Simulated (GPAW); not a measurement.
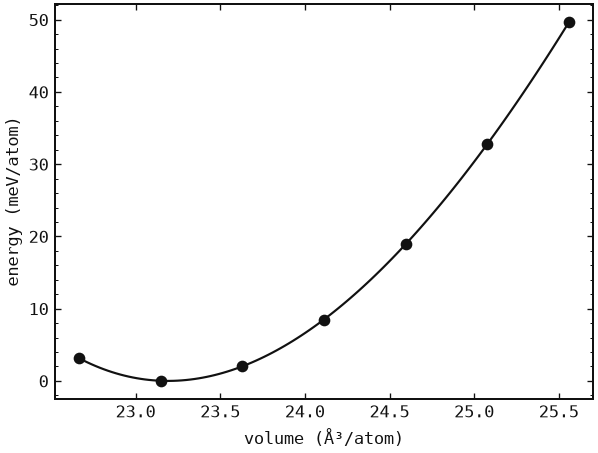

The figure shows the energy against volume for CeS, space group Fm-3m (No. 225).

Structure:
```cif
data_structure
_symmetry_space_group_name_H-M 'P 1'
_symmetry_Int_Tables_number 1
_cell_length_a 4.0857
_cell_length_b 4.0857
_cell_length_c 4.0857
_cell_angle_alpha 60.000
_cell_angle_beta 60.000
_cell_angle_gamma 60.000
_cell_volume 48.23
loop_
_atom_site_label
_atom_site_type_symbol
_atom_site_fract_x
_atom_site_fract_y
_atom_site_fract_z
_atom_site_occupancy
Ce1 Ce 0.00000 0.00000 0.00000 1
S1 S 0.50000 0.50000 0.50000 1
```

How it was computed, with GPAW 26.7.0: PAW DFT in plane waves, on a grid or in atomic orbitals, collinear spins; energies at scaled volumes of the given cell, shape and fractions fixed, counted from the fit's minimum, third-order Birch-Murnaghan fit. Level: PBE, collinear spin.

k mesh 8×8×8; occupations Fermi–Dirac; smearing width 0.05 eV; potentials GPAW PAW data sets (gpaw data 1.2.1); wave cutoff 800 eV; program settings basis pw.

This calculation gives: equilibrium volume 23.19 Å³/atom and bulk modulus 80.7 GPa.

Now S is replaced by Sb on all its sites, which gives CeSb in the same structure. The second calculation uses k mesh 7×7×7. How do these quantities change?

The equilibrium volume rises from 23.19 to 32.32 Å³/atom (+39 %) and the bulk modulus falls from 80.7 to 50.6 GPa (−37 %).

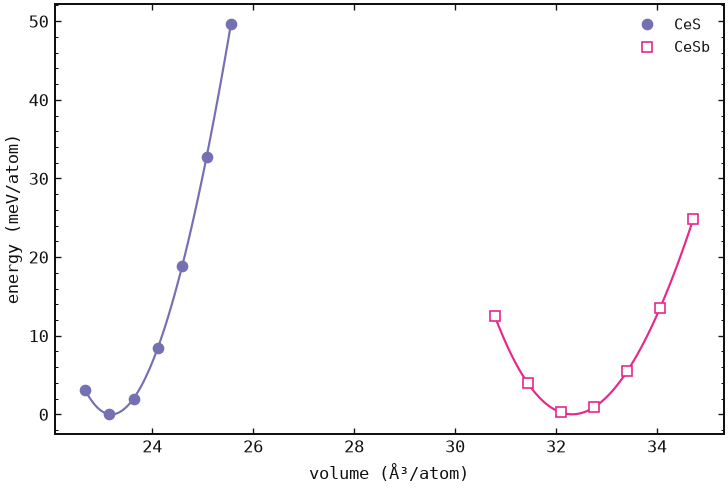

The two results together.

For both, limits of the calculation: compensation charges of f shells cut short; may lie on a higher state.

V0 and the bulk modulus come from third-order Birch–Murnaghan fits.

Cost: of two timed runs behind this (PBE equation of state; inputs of 2 atoms), the shorter needed 12 min of wall time and the longer 13 min, on one thread of Arm Neoverse V1 or Arm Neoverse V2. The hosts were shared with other jobs, which can slow a run.
